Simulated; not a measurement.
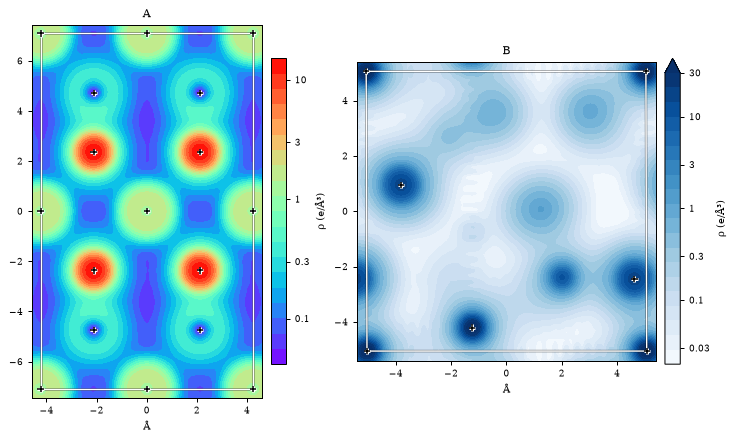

The valence charge density (pseudo) of 2 systems, each on a plane through atoms (crosses mark nuclei in the plane).

Computed with DFT LDA, scalar-relativistic, plane waves, PAW.

System 1: NaGa3Te5, the (001) plane of the calculation cell. Space group R32; a structure from a database of computed crystals, not necessarily the ambient phase.

System 2: La2Si3Rh, the (110) plane of the calculation cell. Space group P6/mmm; a structure from a database of computed crystals, not necessarily the ambient phase; computed without spin polarisation.

```cif
data_structure
_symmetry_space_group_name_H-M 'P 1'
_symmetry_Int_Tables_number 1
_cell_length_a 8.1898
_cell_length_b 8.1898
_cell_length_c 8.4770
_cell_angle_alpha 90.000
_cell_angle_beta 90.000
_cell_angle_gamma 120.000
_cell_volume 492.40
loop_
_atom_site_label
_atom_site_type_symbol
_atom_site_fract_x
_atom_site_fract_y
_atom_site_fract_z
_atom_site_occupancy
La1 La 0.00000 0.00000 0.75000 1
La2 La 0.00000 0.00000 0.25000 1
La3 La 0.50000 0.99999 0.75000 1
La4 La 0.00001 0.50000 0.75000 1
La5 La 0.50000 0.50000 0.75000 1
La6 La 0.50000 0.00001 0.25000 1
La7 La 0.99999 0.50000 0.25000 1
La8 La 0.50000 0.50000 0.25000 1
Si1 Si 0.83352 0.66704 0.00012 1
Si2 Si 0.33296 0.16648 0.00012 1
Si3 Si 0.83352 0.16648 0.00012 1
Si4 Si 0.16648 0.33296 0.99988 1
Si5 Si 0.66704 0.83352 0.99988 1
Si6 Si 0.16648 0.83352 0.99988 1
Si7 Si 0.16648 0.33296 0.50012 1
Si8 Si 0.66704 0.83352 0.50012 1
Si9 Si 0.16648 0.83352 0.50012 1
Si10 Si 0.83352 0.66704 0.49988 1
Si11 Si 0.33296 0.16648 0.49988 1
Si12 Si 0.83352 0.16648 0.49988 1
Rh1 Rh 0.66667 0.33333 0.99975 1
Rh2 Rh 0.33333 0.66667 0.00025 1
Rh3 Rh 0.33333 0.66667 0.49975 1
Rh4 Rh 0.66667 0.33333 0.50025 1
```

Which map belongs to which system?

Panel A is system 2, La2Si3Rh: the plane holds La, Si and Rh. Si–Rh (2.37 Å): ρ is about 0.56 e/Å³ halfway. Panel B is system 1, NaGa3Te5: the plane holds Ga and Te. Ga–Te (2.65 Å): the density is about 0.45 e/Å³ at the midpoint, with its minimum of 0.38 e/Å³ about 1.2 Å from Ga.

Wall times: LDA single point (24 atoms), 70 s on 8 threads of Intel Xeon Platinum 8259CL (Skylake/Cascade Lake); LDA cell relaxation (36 atoms), 3.9 min on 8 threads of Intel Xeon 6975P-C (Granite Rapids). Launch command: `dft run input.yaml --threads 8 --pin off --max-ram 22528MiB --backend cpu --events-out ev --progress --plain --runs-dir out`. This isn't a like-for-like benchmark. The hosts were shared, and the program was a development build.
